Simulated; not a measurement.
Geometry relaxation of Ta₂₇N₂₆ (part 2 of 4)

Ta₂₇N₂₆ (defect cell, 53 atoms in the cell); DFT PBE, scalar-relativistic, plane waves, PAW, spin-polarised; cutoff 420 eV, 3×3×2 k-mesh, Gaussian smearing of 0.05 eV, collinear spins. The structure derives from an entry of the Crystallography Open Database.

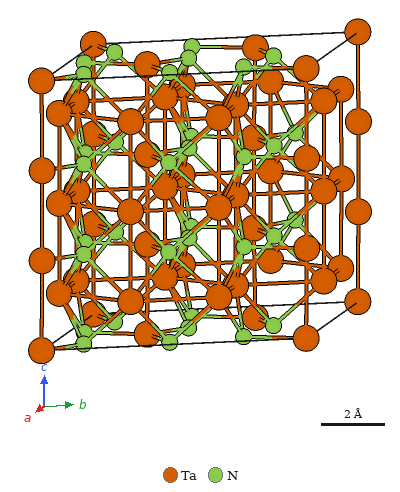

**Figure 1.** The geometry at step 12 of the log (ball-and-stick view of the cell of the calculation, seen slightly off an axis).

Log, continued:
```
relax step  10: F+E_penalty+E_count = -278213.36912497 eV  Δ(F+E_penalty+E_count) = -1.426e0 eV  max|allowed force component| = 2.065e0 eV/Å  Δτ_max = 0.1949 Å  (7 SCF iters, dr2 threshold 1.00e-4 eV, accepted)
SCF 11 converged in 7 iterations: F = -278214.207703 eV  dr2 = 8.35e-5
relax step  11: F+E_penalty+E_count = -278214.20770343 eV  Δ(F+E_penalty+E_count) = -8.386e-1 eV  max|allowed force component| = 1.250e0 eV/Å  Δτ_max = 0.2000 Å  (7 SCF iters, dr2 threshold 1.00e-4 eV, accepted)
SCF 12 converged in 8 iterations: F = -278214.493851 eV  dr2 = 6.09e-5
relax step  12: F+E_penalty+E_count = -278214.49385131 eV  Δ(F+E_penalty+E_count) = -2.861e-1 eV  max|allowed force component| = 1.651e-1 eV/Å  Δτ_max = 0.1553 Å  (8 SCF iters, dr2 threshold 1.00e-4 eV, accepted)
SCF 13 converged in 10 iterations: F = -278214.501878 eV  dr2 = 1.12e-8
relax step  13: F+E_penalty+E_count = -278214.50187844 eV  Δ(F+E_penalty+E_count) = -8.027e-3 eV  max|allowed force component| = 8.508e-2 eV/Å  Δτ_max = 0.0156 Å  (10 SCF iters, accepted)
SCF iter   1: F=—  HF=-278214.502085 eV  |F-HF|=—  |Δ(HF+E_count)|=         —  Δρ=2.61e-4 (↑2.51e-4 ↓2.61e-4)  dr2=4.06e-3  dr2_m=5.17e-6  M=0.000 μB ∫|m|=0.001 μB  β_m=0.65  ethr=6.77e-6  ⟨swp⟩=2.0  Hψ=8890  notcnv=0  defer=934
preconditioner: auto → Kerker (q_TF=auto, 2.359 Å⁻¹)  [metal: Δε(μ)=0.034 eV  Ē_g=9.427 eV  σ=0.050 eV  W_gap=0.35  n_scr=144 (ndim 8)  ℏωp=24.5 eV  f_vac=0.000  D(μ)=14.96/eV (n_scr^D=82)]
spin=Collinear: Kerker preconditioning applied to the charge; magnetization (m = ρ↑ − ρ↓) channel mixes plain (no charge-response kernel on spin).
SCF iter   2: F=—  HF=-278214.502483 eV  |F-HF|=—  |Δ(HF+E_count)|=   3.98e-4  Δρ=1.07e-4 (↑1.04e-4 ↓1.07e-4)  dr2=8.05e-4  dr2_m=9.02e-7  M=0.000 μB ∫|m|=0.001 μB  β_m=0.59  ethr=8.44e-7  ⟨swp⟩=2.0  Hψ=7323  notcnv=0  defer=934
SCF iter   3: F=—  HF=-278214.502363 eV  |F-HF|=—  |Δ(HF+E_count)|=   1.20e-4  Δρ=4.20e-5 (↑4.15e-5 ↓4.20e-5)  dr2=2.34e-4  dr2_m=5.08e-8  M=0.000 μB ∫|m|=0.001 μB  β_m=0.61  ethr=1.67e-7  ⟨swp⟩=2.0  Hψ=8658  notcnv=0  defer=934
SCF iter   4: F=—  HF=-278214.502313 eV  |F-HF|=—  |Δ(HF+E_count)|=   4.98e-5  Δρ=2.04e-5 (↑2.01e-5 ↓2.04e-5)  dr2=1.10e-5  dr2_m=1.44e-8  M=0.000 μB ∫|m|=0.000 μB  β_m=0.76  ethr=4.86e-8  ⟨swp⟩=2.0  Hψ=7407  notcnv=0  defer=934
SCF iter   5: F=—  HF=-278214.502337 eV  |F-HF|=—  |Δ(HF+E_count)|=   2.41e-5  Δρ=1.13e-5 (↑1.13e-5 ↓1.11e-5)  dr2=9.12e-6  dr2_m=2.96e-10  M=0.000 μB ∫|m|=0.000 μB  β_m=0.88  ethr=2.29e-9  ⟨swp⟩=2.0  Hψ=8712  notcnv=0  defer=934
SCF iter   6: F=—  HF=-278214.502345 eV  |F-HF|=—  |Δ(HF+E_count)|=   7.28e-6  Δρ=8.09e-6 (↑8.09e-6 ↓7.96e-6)  dr2=5.64e-6  dr2_m=1.89e-10  M=0.000 μB ∫|m|=0.000 μB  β_m=0.94  ethr=1.90e-9  ⟨swp⟩=2.0  Hψ=8078  notcnv=0  defer=934
SCF iter   7: F=—  HF=-278214.502344 eV  |F-HF|=—  |Δ(HF+E_count)|=   1.34e-7  Δρ=3.95e-6 (↑3.95e-6 ↓3.95e-6)  dr2=6.45e-7  dr2_m=5.79e-11  M=0.000 μB ∫|m|=0.000 μB  β_m=0.80  ethr=1.17e-9  ⟨swp⟩=2.0  Hψ=8489  notcnv=0  defer=934
SCF iter   8: F=—  HF=-278214.502344 eV  |F-HF|=—  |Δ(HF+E_count)|=   3.71e-8  Δρ=1.30e-6 (↑1.21e-6 ↓1.30e-6)  dr2=1.46e-7  dr2_m=5.88e-11  M=0.000 μB ∫|m|=0.000 μB  β_m=0.90  ethr=1.34e-10  ⟨swp⟩=2.0  Hψ=8537  notcnv=0  defer=934
SCF iter   9: F=—  HF=-278214.502345 eV  |F-HF|=—  |Δ(HF+E_count)|=   7.67e-8  Δρ=4.88e-7 (↑4.22e-7 ↓4.88e-7)  dr2=1.36e-8  dr2_m=3.27e-11  M=0.000 μB ∫|m|=0.000 μB  β_m=0.85  ethr=3.03e-11  ⟨swp⟩=2.0  Hψ=8044  notcnv=0  defer=934
SCF iter  10: F=-278214.502345 eV  HF=-278214.502345 eV  |F-HF|=1.80e-9  |Δ(HF+E_count)|=   1.46e-9  Δρ=1.92e-7 (↑1.50e-7 ↓1.92e-7)  dr2=2.16e-9  dr2_m=1.82e-11  M=0.000 μB ∫|m|=0.000 μB  ethr=2.83e-12  ⟨swp⟩=1.0  Hψ=14465  notcnv=0
the starting moments were not kept: the SCF closed with an absolute magnetisation of 1.6e-4 μB, where they sum to 2 μB in size (4 sites). That is at most 0.1 of that sum. Measured as dr2_m measures the in/out step, that magnetisation stands 9.4e-10 eV from none, at or under the dr2_threshold of 1.0e-7 eV: it is no larger than a step whose dr2_m would equal this threshold.
SCF 14 converged in 10 iterations: F = -278214.502345 eV  dr2 = 2.16e-9
relax step  14: F+E_penalty+E_count = -278214.50234453 eV  Δ(F+E_penalty+E_count) = -4.661e-4 eV  max|allowed force component| = 2.863e-2 eV/Å  Δτ_max = 0.0087 Å  (10 SCF iters, accepted)
```

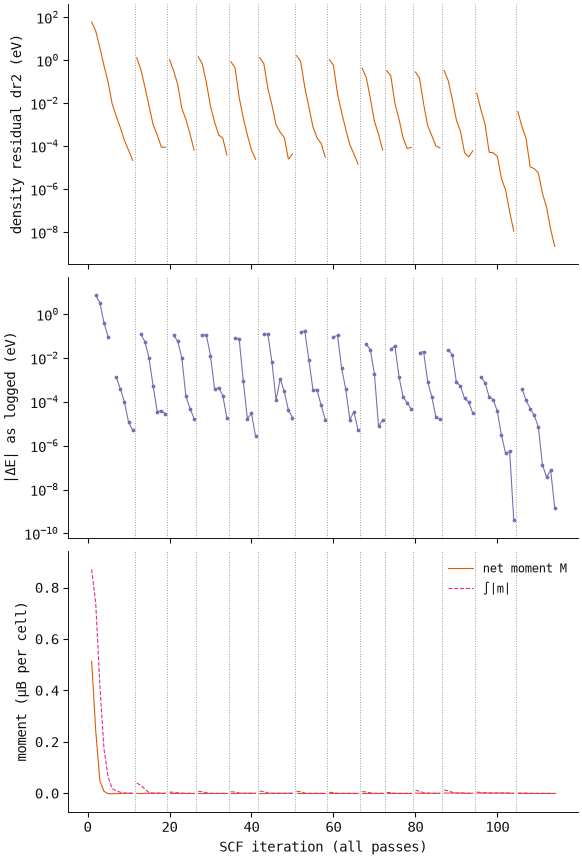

**Figure 2.** Convergence of the self-consistent field: density residual dr2, size of the energy change and magnetic moment against the SCF iteration. The dotted lines part the SCF passes of the relaxation: geometry steps, rejected trials and re-solves on a re-selected basis. The 14 passes take 6 to 11 iterations each, 114 in all. The net moment goes from 0.5 to 0.0 μB per cell, and ∫|m| falls to zero.

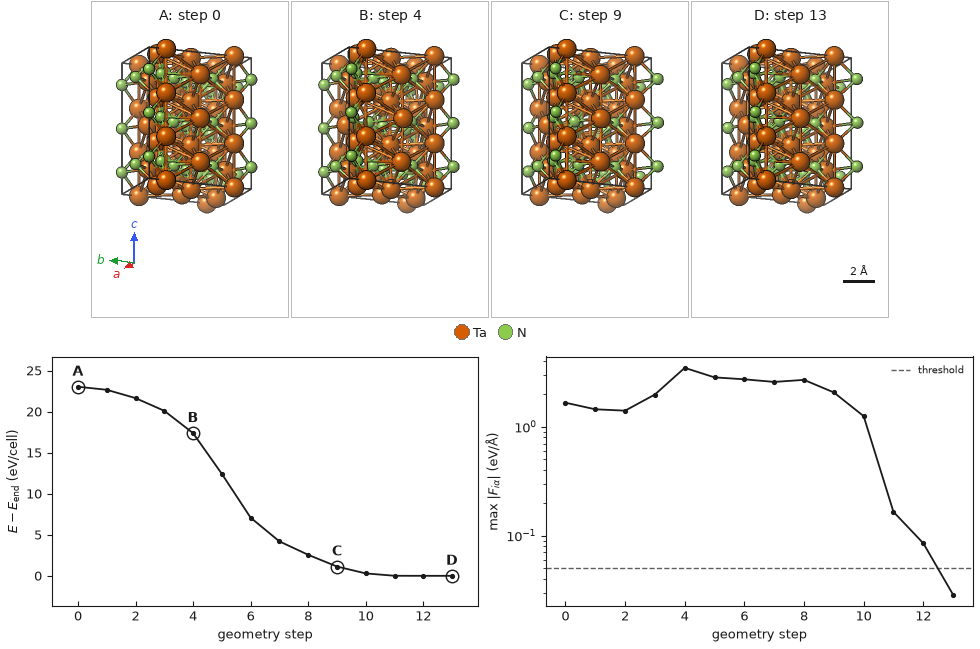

**Figure 3.** Frames of the relaxation (ball-and-stick view of the cell of the calculation (origin shifted), seen at an oblique angle) above the curves, on which the letters mark them (the first geometry is step 0 here and step 1 in the log).

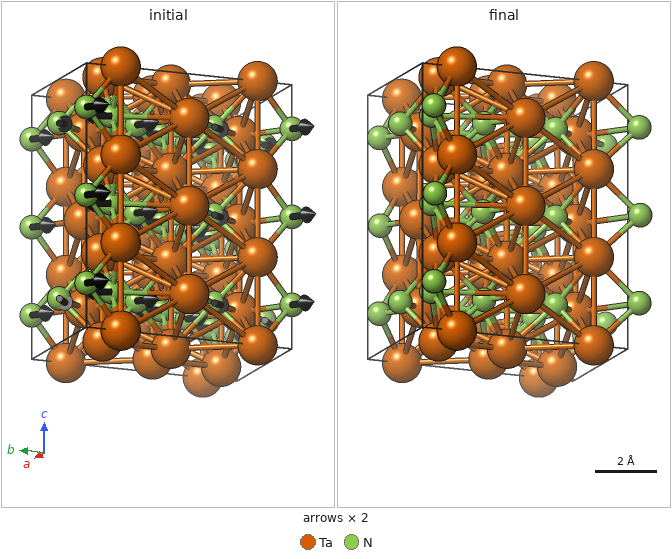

**Figure 4.** Before (left) and after (right) the relaxation, at one scale (ball-and-stick view of the cell of the calculation (origin shifted), seen at an oblique angle). The black arrows give the displacements, magnified 2 times. The largest moves, 0.60 Å, are those of N39 and N45. Largest moves by element: N 0.60 Å, Ta 0.09 Å. The cell doesn't change. Among the contacts that change: Ta4–N30 2.630 → 3.302 Å, Ta1–N39 2.609 → 3.217 Å, Ta5–N31 2.596 → 3.186 Å, Ta6–N29 2.618 → 2.041 Å. Among the angles that change: Ta10–N45–Ta27 180.0° → 148.2°, Ta10–N30–Ta24 180.0° → 148.9°, Ta13–N49–Ta20 180.0° → 150.3°. The energy falls by 23.029 eV per cell of the calculation in 13 geometry steps. Largest force component: 1.7 eV/Å at the start, 0.029 eV/Å at the end. (Atoms are counted from 1 in the order of the input.)

```
SCF converged after 10 iterations
Magnetization: 0.0001 μB (240.5001 up, 240.4999 down)
Absolute magnetization: 0.0002 μB (∫|ρ↑−ρ↓|, with the PAW one-centre terms)
Spin contamination: 0.0000 ħ² per cell (⟨S²⟩ above its minimum at these occupations)
Per-site moments (μB) at R_I (Å): [(2.3091613767977925e-7, 0.8422292227312794), (1.2159396934411737e-7, 0.8419881280632943), (1.2454906057466195e-7, 0.8419616600966466), (6.0368782897098476e-6, 0.8512358777604011), (-4.269646422413102e-7, 0.841940508247975), (-4.320534898266838e-7, 0.841922204463107), (1.589055740753705e-6, 0.8425122427746927), (8.547538256016418e-7, 0.8407206367649632), (8.51745952649118e-7, 0.8407163838860725), (3.256960283355523e-7, 0.890417459892312), (3.4015508704198453e-7, 0.8899910276108912), (3.271533353015214e-7, 0.8905574316266431), (7.440137973804254e-8, 0.8894301439987334), (5.445341064816438e-7, 0.8894722591079748), (7.517321938090771e-8, 0.8894405973693825), (8.963995350958097e-6, 0.8870158102669117), (8.271124605637545e-7, 0.8793870160450572), (8.992791471262696e-6, 0.8871315837210242), (8.965160126235837e-6, 0.8869681611318466), (8.270080989098664e-7, 0.8793597575739243), (8.973364723586409e-6, 0.8870682295201545), (3.25532102829055e-7, 0.8904114227658072), (3.4073138016026e-7, 0.8899060422611967), (3.247255272098934e-7, 0.8904257138064322), (7.3962547740169e-8, 0.8894255103630369), (5.456006339248573e-7, 0.8895109627176919), (7.25021967008882e-8, 0.889611009845151), (-1.276184346852204e-8, 0.841940508247975), (-1.2813499607260471e-8, 0.841922204463107), (5.1366361259565085e-8, 0.8425122427746927), (1.2625447625138873e-7, 0.8439929456490444), (1.2656322438699237e-7, 0.8440198929001069), (6.634169581245743e-7, 0.8532438942865317), (3.046234896848904e-7, 0.842107145580524), (3.0442945096344677e-7, 0.8421544262973051), (2.0529092847798113e-7, 0.8422635686334009), (1.0557532953747096e-6, 0.8419881280632943), (1.055218022709979e-6, 0.8419616600966466), (9.392019361294297e-7, 0.8512358777604011), (4.604033249681929e-7, 0.8434791433472598), (4.600372477690996e-7, 0.8434766699190684), (1.2721823513034209e-6, 0.8488564036237845), (1.6496495371977986e-7, 0.8407206367649632), (1.6623284088843833e-7, 0.8407163838860725), (9.39228852240843e-7, 0.8512780387136271), (4.6117167449475187e-7, 0.84342431422629), (4.60593217305467e-7, 0.8434061698142444), (1.2717678133450114e-6, 0.8487807849518605), (1.6406238095102147e-7, 0.8407233072811945), (1.6754923191046958e-7, 0.8407173031868798), (2.0496641843222396e-7, 0.8422292227312794), (1.0561067550230376e-6, 0.8420280741354441), (1.0548867880838361e-6, 0.842008272032329)]
Free energy (F): -278214.502345 eV
Harris-Foulkes:  -278214.502345 eV  (|F-HF|=1.80e-9)
Internal energy: -278214.483739 eV  (E = F + TS)
E sigma→0 (E₀):  -278214.493042 eV
Entropy (-TS):   -0.018606 eV (-0.351 meV/atom)
Fermi energy:    19.507945 eV
--- Per-component energies (eV) ---
  E_band       = -2040.021980
  E_kinetic    = 13353.208587
  E_local      = -18381.928601  (includes V_loc(G=0)·N_el)
  E_nonlocal   = 1576.748242
  E_hartree    = 6257.644189
  E_xc         = -7490.987021
  E_vxc        = -7537.197076  (∫ρ·V_xc dr)
  E_paw        = -230030.232487  (= ΣΔE_a)
  E_vpaw       = -3566.148997  (= ΣTr[D̂ρ^β])
  E_aug_tail   = 0.007665  (compensation charges beyond the density's cutoff)
  E_ewald      = -43498.944312
  E_smearing   = -0.018606  (= −TS)
  E_closure    = 0.000000  (closes the sum)
  Σ components = -278214.502345   (vs F -278214.502345, Δ=0.00e0)
--- Forces (eV/Å), atoms counted from 1 ---
  atom   1  Ta    -0.02307804     0.00086425     0.00671917
  atom   2  Ta    -0.00659733    -0.00274400     0.00562060
  atom   3  Ta    -0.01142964    -0.00307974     0.00708522
  atom   4  Ta     0.00595719    -0.00158506    -0.00152135
  atom   5  Ta    -0.00195517     0.00400686     0.00318854
  atom   6  Ta    -0.00450188     0.00453552    -0.01140421
  atom   7  Ta    -0.02379644     0.00340492    -0.00442900
  atom   8  Ta     0.00241818     0.00035473    -0.02588442
  atom   9  Ta    -0.00048132     0.00045157     0.01756536
  atom  10  Ta     0.00765464     0.00359065    -0.01351353
  atom  11  Ta    -0.00482024     0.01731590     0.00541814
  atom  12  Ta     0.00969706     0.00948599     0.01974398
  atom  13  Ta     0.02854933     0.01252959    -0.01040275
  atom  14  Ta     0.00928461     0.00846389    -0.00533926
  atom  15  Ta     0.02863292     0.01894403    -0.00426439
  atom  16  Ta    -0.00189166    -0.00356695    -0.01654844
  atom  17  Ta    -0.00350486     0.01983603     0.00580190
  atom  18  Ta    -0.01071476     0.00503534     0.02376154
  atom  19  Ta    -0.00406597     0.00163347    -0.01905102
  atom  20  Ta    -0.00053383    -0.01658854     0.00519301
  atom  21  Ta    -0.01358381    -0.00373329     0.02736734
  atom  22  Ta     0.00147035    -0.00083158    -0.00860284
  atom  23  Ta    -0.00661348    -0.01595038     0.00348755
  atom  24  Ta     0.00052525    -0.00677325     0.00635342
  atom  25  Ta     0.02027337    -0.01781738    -0.01401363
  atom  26  Ta     0.01135473    -0.01142165    -0.00170266
  atom  27  Ta     0.01848609    -0.02516023     0.00553013
  atom  28  N      0.00232092     0.00078642    -0.00187222
  atom  29  N     -0.00028753     0.00063329    -0.01138555
  atom  30  N      0.00371463     0.00003045     0.00059954
  atom  31  N     -0.00303095    -0.00104237    -0.00274734
  atom  32  N     -0.00354876    -0.00121337    -0.00007978
  atom  33  N     -0.00825959    -0.00035991     0.00332519
  atom  34  N     -0.00068168     0.00017890     0.00465903
  atom  35  N     -0.00043889    -0.00000363     0.00091571
  atom  36  N     -0.00333980    -0.01360659    -0.00065002
  atom  37  N     -0.00063513    -0.00065551     0.00976455
  atom  38  N     -0.00014908    -0.00097979    -0.00829861
  atom  39  N     -0.01192747     0.00033557     0.00349809
  atom  40  N      0.00104962    -0.00068884     0.00054562
  atom  41  N      0.00105183    -0.00087082     0.00513221
  atom  42  N      0.00038665    -0.01507103    -0.00515971
  atom  43  N      0.00161121     0.00488880     0.00584790
  atom  44  N      0.00323040     0.00312507    -0.01561730
  atom  45  N     -0.01066757     0.00283312     0.00203365
  atom  46  N      0.00044492     0.00050187    -0.00125115
  atom  47  N      0.00080912     0.00074004     0.00543012
  atom  48  N      0.00219090     0.01572926    -0.00209549
  atom  49  N     -0.00056289    -0.00547181     0.00779334
  atom  50  N      0.00068085    -0.00410549    -0.01078038
  atom  51  N     -0.00361922     0.00923043     0.00126100
  atom  52  N      0.00132540     0.00194164     0.00598628
  atom  53  N      0.00159868     0.00190804    -0.00301171
  max |Σ_I F_I| component: 5.56e-6 eV/Å
```

Cost: the run behind this (53 atoms in its input) took 7.2 min of wall time on 8 threads of Intel Xeon 6975P-C (Granite Rapids), with a peak memory of 7.3 GiB. Launch command: `dft run input.yaml --threads 8 --pin off --max-ram 16384MiB --backend cpu --events-out ev --progress --plain --runs-dir out`. The host was shared with other jobs. The program was a development build.
